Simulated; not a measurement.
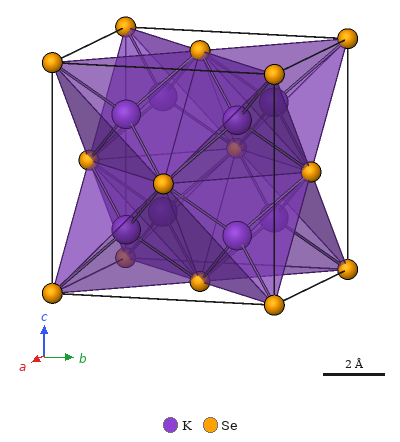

**Figure 1.** The structure (polyhedral view of the cell 4 times as large as that of the calculation, set on its symmetry axes, seen slightly off an axis; polyhedra are completed across the faces of the cell).

Single-point calculation of K$_{2}$Se

K$_{2}$Se (Fm-3m, 3 atoms in the cell), computed with DFT, PBEsol, plane waves, PAW.

The structure derives from an entry of the Crystallography Open Database. The run did not end well. The geometry comes from this level: r2SCAN.

What the program printed:
```
Engine: dft, aarch64-unknown-linux-gnu
Pseudopotentials: kind: paw
Pseudopotential: K, paw, valence charge 9, recommended cutoff 420 eV (normal), K.paw
Pseudopotential: Se, paw, valence charge 16, recommended cutoff 420 eV (normal), Se.paw
Functional definition: PBEsol
  exchange = pbesol_x
  correlation = pbesol_c
Crystal: 3 atoms, lattice volume = 113.289 Å³
Basis set: ecut = 420 eV, 2229 PW (Γ)
Bands: 21, of which v1, the nominal top of the filled ones, is band 17 counted from 1 (16 counted from 0)
Symmetry: 48 space group operations
Space group: Fm-3m (ITA 225), of the structure as read, at distance tolerance 4.8e-5 Å
k-points: 8 of 64
Non-local potential: K, projectors of the file, l = 0: 3, l = 1: 2, l = 2: 2
Non-local potential: Se, projectors of the file, l = 0: 2, l = 1: 2, l = 2: 3, l = 3: 1
PAW form: soft (Blöchl's): semilocal exchange-correlation on the pseudo side does not see the compensation charge
PAW frozen core: K, regenerated for the run's functional, and the local potential with it (the file was generated under x = pbe(κ = 0.804, μ = 0.2195149727645171), c = pbe(β = 0.06672455060314922))
PAW frozen core: Se, regenerated for the run's functional, and the local potential with it (the file was generated under x = pbe(κ = 0.804, μ = 0.2195149727645171), c = pbe(β = 0.06672455060314922))
PAW one-centre angular grid: K, 110 points (default); XC on 64 Gauss nodes
PAW one-centre angular grid: Se, 590 points (default); XC on 64 Gauss nodes
Initial density: superposition of atomic densities (neutral atoms: chi_scale 0, normalization atom), corrected by the library's trained network
Initial wavefunctions: pseudopotential atomic-orbital guess
Functional: x = pbesol(κ = 0.804, μ = 0.12345679012345678), c = pbesol(β = 0.046)
SCF iter   1: F=—  HF=-8459.528350 eV  |F-HF|=—  |Δ(HF+E_count)|=         —  Δρ=1.92e-3  dr2=3.86e-3  ethr=1.77e-3  ⟨swp⟩=4.6  Hψ=672  notcnv=0  defer=13
preconditioner: auto → none  [insulator: Δε(μ)=2.050 eV  Ē_g=13.763 eV  n_scr=14 (ndim 8)  ℏωp=15.6 eV  f_vac=0.194  ε∞_Penn≈2.3]
SCF iter   2: F=—  HF=-8459.526437 eV  |F-HF|=—  |Δ(HF+E_count)|=   1.91e-3  Δρ=7.49e-4  dr2=2.53e-4  ethr=1.14e-5  ⟨swp⟩=2.5  Hψ=366  notcnv=0  defer=13
SCF iter   3: F=—  HF=-8459.526486 eV  |F-HF|=—  |Δ(HF+E_count)|=   4.82e-5  Δρ=2.72e-4  dr2=5.73e-5  ethr=7.43e-7  ⟨swp⟩=2.9  Hψ=322  notcnv=0  defer=13
SCF iter   4: F=—  HF=-8459.526500 eV  |F-HF|=—  |Δ(HF+E_count)|=   1.43e-5  Δρ=9.08e-5  dr2=6.39e-6  ethr=1.69e-7  ⟨swp⟩=2.0  Hψ=209  notcnv=0  defer=12
SCF iter   5: F=—  HF=-8459.526500 eV  |F-HF|=—  |Δ(HF+E_count)|=   4.45e-7  Δρ=8.89e-6  dr2=9.72e-8  ethr=1.88e-8  ⟨swp⟩=2.4  Hψ=239  notcnv=0  defer=1
SCF iter   6: F=—  HF=-8459.526505 eV  |F-HF|=—  |Δ(HF+E_count)|=   4.41e-6  Δρ=2.76e-6  dr2=6.85e-9  ethr=2.86e-10  ⟨swp⟩=2.2  Hψ=228  notcnv=0
SCF iter   7: F=—  HF=-8459.526505 eV  |F-HF|=—  |Δ(HF+E_count)|=   3.07e-8  Δρ=2.26e-7  dr2=7.06e-11  ethr=2.01e-11  ⟨swp⟩=2.2  Hψ=266  notcnv=0
SCF iter   8: F=-8459.526505 eV  HF=-8459.526505 eV  |F-HF|=1.82e-12  |Δ(HF+E_count)|=  2.55e-10  Δρ=2.74e-8  dr2=5.78e-13  ethr=1.00e-12  ⟨swp⟩=5.0  Hψ=582  notcnv=0
SCF 1 converged in 8 iterations: F = -8459.526505 eV  dr2 = 5.78e-13
  greatest PAW one-centre occupation: 1.000 electrons in one spin orbital (limit 2), on the Se atom at site 2 (counted from 0), in its partial waves of l = 2
```

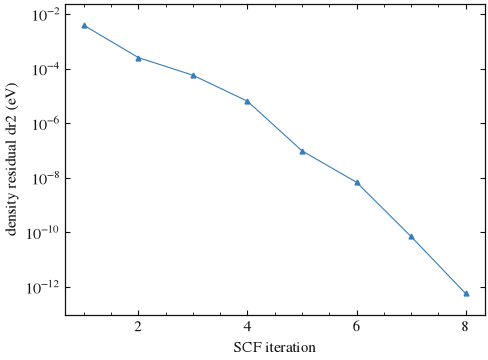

**Figure 2.** Convergence of the self-consistent field: density residual dr2 against the SCF iteration. The residual falls at every step. The field converged; the run failed or was cut off later.

```
WARN: output.optics: not made: optics analysis refused: output.optics.scissors = -5.1 eV cannot be applied: the least direct gap is 2.188669 eV, at k = (0.000000, 0.000000, 0.000000) in fractional coordinates (k-point 0, solve channel 0, both counted from 0), and the shift would move that transition to zero photon energy or below. Give a shift above -2.188669 eV, or none. The run goes on to what it still can, and will not end as completed
SCF converged after 8 iterations
Free energy (F): -8459.526505 eV
Harris-Foulkes:  -8459.526505 eV  (|F-HF|=1.82e-12)
Internal energy: -8459.526505 eV  (E = F + TS)
E sigma→0 (E₀):  -8459.526505 eV
Fermi energy:    2.696083 eV
--- Per-component energies (eV) ---
  E_band       = -647.808260
  E_kinetic    = 626.896510
  E_local      = -4287.630398  (includes V_loc(G=0)·N_el)
  E_nonlocal   = -565.786856
  E_hartree    = 1922.835795
  E_xc         = -370.807460
  E_vxc        = -426.147473  (∫ρ·V_xc dr)
  E_paw        = -3391.374115  (= ΣΔE_a)
  E_vpaw       = 159.188986  (= ΣTr[D̂ρ^β])
  E_aug_tail   = -0.000592  (compensation charges beyond the density's cutoff)
  E_ewald      = -2394.883610
  E_core_change = 1.224221  (= ΣΔE_core)
  E_smearing   = -0.000000  (= −TS)
  E_closure    = 0.000000  (closes the sum)
  Σ components = -8459.526505   (vs F -8459.526505, Δ=0.00e0)
--- Band table (eV; the first three rows and the last of 8) ---
  k-point 0: bands = ["-42.1993", "-42.1993", "-42.1993", "-42.1976", "-42.1976", "-26.4589", "-26.4033", "-10.1036", "-10.1036", "-10.1036", "-9.9222", "-9.9222", "-9.9222", "-7.3367", "2.5613", "2.5613", "2.5613", "4.7500", "7.9801", "7.9801", "9.9956"]
  k-point 1: bands = ["-42.1993", "-42.1993", "-42.1993", "-42.1976", "-42.1976", "-26.4504", "-26.4111", "-10.0966", "-10.0800", "-10.0800", "-9.9879", "-9.9515", "-9.9515", "-7.2494", "2.1998", "2.6125", "2.6125", "5.8298", "8.0307", "8.0307", "8.8304"]
  k-point 2: bands = ["-42.1993", "-42.1993", "-42.1993", "-42.1976", "-42.1976", "-26.4305", "-26.4304", "-10.1066", "-10.0318", "-10.0229", "-10.0229", "-10.0142", "-10.0142", "-7.1684", "2.0235", "2.6635", "2.6635", "7.1324", "7.3058", "8.1856", "8.1856"]
  k-point 7: bands = ["-42.1993", "-42.1993", "-42.1993", "-42.1976", "-42.1976", "-26.4302", "-26.4302", "-10.2528", "-10.1694", "-10.0243", "-10.0243", "-9.8834", "-9.8812", "-7.1261", "2.2921", "2.2921", "2.6745", "6.2292", "8.1817", "8.1817", "8.9565"]
Error: optics analysis refused: output.optics.scissors = -5.1 eV cannot be applied: the least direct gap is 2.188669 eV, at k = (0.000000, 0.000000, 0.000000) in fractional coordinates (k-point 0, solve channel 0, both counted from 0), and the shift would move that transition to zero photon energy or below. Give a shift above -2.188669 eV, or none
```

File rho_z.tsv:
```
# z_ang	rho[e/angstrom^3]
# format = dft-planar-average/11
# lattice	0.000000000	3.840479183	3.840479183
# lattice	3.840479183	0.000000000	3.840479183
# lattice	3.840479183	3.840479183	0.000000000
# sites	3
# site	19	1.920239592	1.920239592	1.920239592
# site	19	5.760718775	5.760718775	5.760718775
# site	34	0.000000000	0.000000000	0.000000000
0.000000	8.111273e-1
0.135781	7.499856e-1
0.271563	6.059923e-1
0.407344	4.580482e-1
0.543126	3.589242e-1
0.678907	3.154049e-1
0.814689	3.094108e-1
0.950470	3.197177e-1
1.086252	3.305380e-1
1.222033	3.335399e-1
1.357814	3.267360e-1
1.493596	3.101262e-1
1.629377	2.827286e-1
1.765159	2.445185e-1
1.900940	1.987828e-1
2.036722	1.515368e-1
2.172503	1.093259e-1
2.308285	7.651326e-2
2.444066	5.424644e-2
2.579847	4.179328e-2
2.715629	3.787125e-2
2.851410	4.179328e-2
2.987192	5.424644e-2
3.122973	7.651326e-2
3.258755	1.093259e-1
3.394536	1.515368e-1
3.530318	1.987828e-1
3.666099	2.445185e-1
3.801880	2.827286e-1
3.937662	3.101262e-1
4.073443	3.267360e-1
4.209225	3.335399e-1
4.345006	3.305380e-1
4.480788	3.197177e-1
4.616569	3.094108e-1
4.752351	3.154049e-1
4.888132	3.589242e-1
5.023913	4.580482e-1
5.159695	6.059923e-1
5.295476	7.499856e-1
```

File v_z.tsv:
```
# z_ang	v_es[eV]	v_tot[eV]
# format = dft-planar-average/11
# xc	pbesol
# density_cutoff_ev	1680
# datasets	K=:simpson_from_first_knot:soft:shift=-322793	Se=:simpson_from_first_knot:soft:shift=-935943
# lattice	0.000000000	3.840479183	3.840479183
# lattice	3.840479183	0.000000000	3.840479183
# lattice	3.840479183	3.840479183	0.000000000
# sites	3
# site	19	1.920239592	1.920239592	1.920239592
# site	19	5.760718775	5.760718775	5.760718775
# site	34	0.000000000	0.000000000	0.000000000
0.000000	3.068903e0	-5.443190e0
0.135781	3.023202e0	-5.489060e0
0.271563	2.867678e0	-5.654907e0
0.407344	2.587843e0	-5.949532e0
0.543126	2.221256e0	-6.325446e0
0.678907	1.863956e0	-6.693707e0
0.814689	1.633614e0	-6.917370e0
0.950470	1.594623e0	-6.915459e0
1.086252	1.701583e0	-6.726111e0
1.222033	1.844055e0	-6.434200e0
1.357814	1.977260e0	-6.086950e0
1.493596	2.155142e0	-5.632608e0
1.629377	2.421479e0	-5.015387e0
1.765159	2.784703e0	-4.255438e0
1.900940	3.236638e0	-3.365096e0
2.036722	3.744727e0	-2.388905e0
2.172503	4.251880e0	-1.468645e0
2.308285	4.687423e0	-6.660419e-1
2.444066	4.995220e0	7.212059e-3
2.579847	5.159648e0	4.291964e-1
2.715629	5.207014e0	5.555667e-1
2.851410	5.159648e0	4.291964e-1
2.987192	4.995220e0	7.212059e-3
3.122973	4.687423e0	-6.660419e-1
3.258755	4.251880e0	-1.468645e0
3.394536	3.744727e0	-2.388905e0
3.530318	3.236638e0	-3.365096e0
3.666099	2.784703e0	-4.255438e0
3.801880	2.421479e0	-5.015387e0
3.937662	2.155142e0	-5.632608e0
4.073443	1.977260e0	-6.086950e0
4.209225	1.844055e0	-6.434200e0
4.345006	1.701583e0	-6.726111e0
4.480788	1.594623e0	-6.915459e0
4.616569	1.633614e0	-6.917370e0
4.752351	1.863956e0	-6.693707e0
4.888132	2.221256e0	-6.325446e0
5.023913	2.587843e0	-5.949532e0
5.159695	2.867678e0	-5.654907e0
5.295476	3.023202e0	-5.489060e0
```

This output came from the following input.

Input:
```yaml
crystal:
  lattice:
    - [0.0, 3.8404791834, 3.8404791834]
    - [3.8404791834, 0.0, 3.8404791834]
    - [3.8404791834, 3.8404791834, 0.0]
  atoms:
    - { symbol: K, position: [0.25, 0.25, 0.25] }
    - { symbol: K, position: [0.75, 0.75, 0.75] }
    - { symbol: Se, position: [0.0, 0.0, 0.0] }
kpoints:
  mp_grid: { grid: [4, 4, 4] }
hamiltonian:
  xc: pbesol
scf:
  occupations: { method: fixed }
output:
  optics:
    e_range: [0, 10]
    de: 0.1
    sigma: 0.05
    scissors: -5.1
    scheme: fermi_dirac
    bands: scf
  write_density: true
  write_potential: true
  elf: true
  volumetric_format: npy
```

Command:
```bash
dft run input.yaml --threads 4 --pin off --max-ram 3686MiB --backend cpu --events-out ev --progress --plain --runs-dir out
```

Outcome:

| quantity | value |
| --- | --- |
| outcome | ended with an error |
| space group (tolerance 0.01 Å) | Fm-3m (225) |
| electrons treated | 34 |
| free energy | −8459.5265 eV |
| Fermi energy | 2.696 eV |
| gap on the k-point mesh | 2.05 eV |
| hardware | 4 threads of Arm Neoverse V2, 24 GiB of memory available, shared host |
| peak memory | 0.34 GiB |

What went wrong:

Some settings of this run were drawn to be unusual or wrong. The run ended with an error: “optics analysis refused: output.optics.scissors = -5.1 eV cannot be applied: the least direct gap is 2.188669 eV, at k = (0.000000, 0.000000, 0.000000) in fractional coordinates (k-point 0, solve channel 0, both counted from 0), and the shift would move that transition to zero photon energy or below …” Warnings of the run: an analysis step after the SCF failed.

Time and hardware: the run behind this (3 atoms in its input) lasted 0.5 s of wall time on 4 threads of Arm Neoverse V2. The machine was shared, so the time is rough. The program was a development build.
